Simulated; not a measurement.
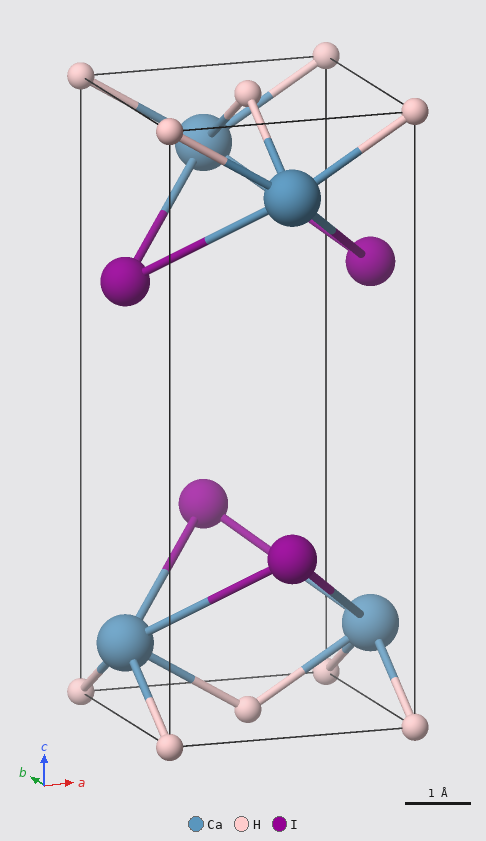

The crystal in a ball-and-stick representation, seen slightly off an axis. The parallelepiped is the conventional unit cell. Cell: a = 4.02 Å, b = 4.02 Å, c = 9.75 Å, α = 90.00°, β = 90.00°, γ = 90.00°.

Provenance: a structure as deposited in the Crystallography Open Database, scaled to 103.1 % of the listed volume. It is drawn as it came out of a relaxation with DFT, PAW plane waves, PBE.

Question: In words:

Answer: The structure is one of CaHI. The space group is P4/nmm (No. 129); the lattice is primitive tetragonal. The prototype is PbFCl type. One cell contains 2 Ca, 2 H, 2 I, 6 atoms in all. About every H there are four Ca in a distorted tetrahedral arrangement at about 2.3 Å. Each I atom has five Ca at about 3.3 to 4.0 Å around it. The bonds build CaHI layers parallel to (001).

Method used: DFT, PAW plane waves, PBE. It ran with a kinetic-energy cutoff of 420 eV, a 6×6×3 grid in reciprocal space, Fermi-Dirac smearing of 0.1 eV, no spin polarisation.

Question: Is the electronic structure metallic or gapped?

Answer: An insulator at this level, with a gap of 3.75 eV on the k-mesh.

Question: How are the electrons shared out in a Bader analysis?

Answer: Ca +1.46 e; H -0.73 e; I -0.74 e.

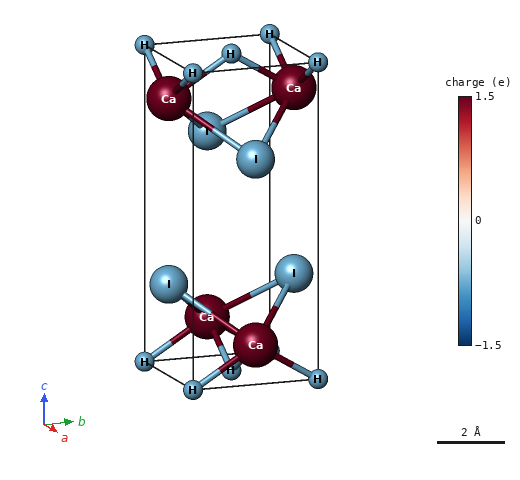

The atoms coloured by those charges. The run's cell of 6 atoms is drawn.

Question: Is this the optimised geometry for these settings?

Answer: Yes. All forces vanish to within 0.01 eV/Å. The pressure is 0.0 GPa, close to zero.

The run behind this (6 atoms in its input) took 57 s on 2 threads (processor not recorded). Command: `dft run input.yaml --threads 2 --pin off --max-ram 2560MiB --backend cpu --events-out ev --progress --plain --runs-dir out`. The program was a development build.
